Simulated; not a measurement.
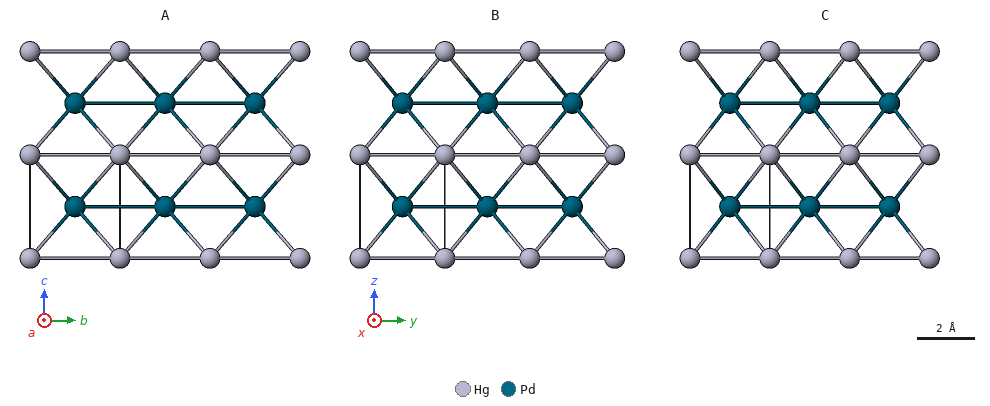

A scan of a crystal of HgPd (P4/mmm): the cell is strained along y alone, with the atoms kept at their fractional coordinates. x, y and z are the Cartesian axes of the input. Style: ball-and-stick. Shown: the cell of the calculation, repeated 2 × 3 × 2 with one cell outlined, along the a axis.

Theory: DFT PBEsol, scalar-relativistic, plane waves, PAW. Set-up: plane-wave cutoff 420 eV; k-point mesh 16 × 16 × 14; occupations gaussian; smearing width 0.15 eV; no spin polarisation. Energies (free energies at the smearing named) are counted from the cell as listed in its source, which wasn't relaxed.

**Rank the frames from lowest to highest energy.**

Lowest first: B (the strain 0.00, 0.0 meV/atom), A (the strain 0.06, 28.8 meV/atom), C (the strain −0.06, 44.4 meV/atom). Over the whole scan: the lowest computed point lies at the strain 0.00 (0.0 meV/atom). The curvature at zero strain, (1/V) d²E/dε², is about 190 GPa; it is C₂₂ with clamped ions. The distortion takes the space group from P4/mmm to Pmmm. At the strain −0.06 the cell of the drawing goes b 3.030 → 2.848 Å.

Timing: 10 of the runs behind this (PBEsol single point; inputs of 2 atoms) needed 14 to 32 s of wall time each (median 26 s), on one thread of Arm Neoverse V1. Launch command: `dft run input.yaml --threads 1 --pin off --max-ram 2560MiB --backend cpu --events-out ev --progress --plain --runs-dir out`. The hosts were shared, so the times are rough. The program was a development build.
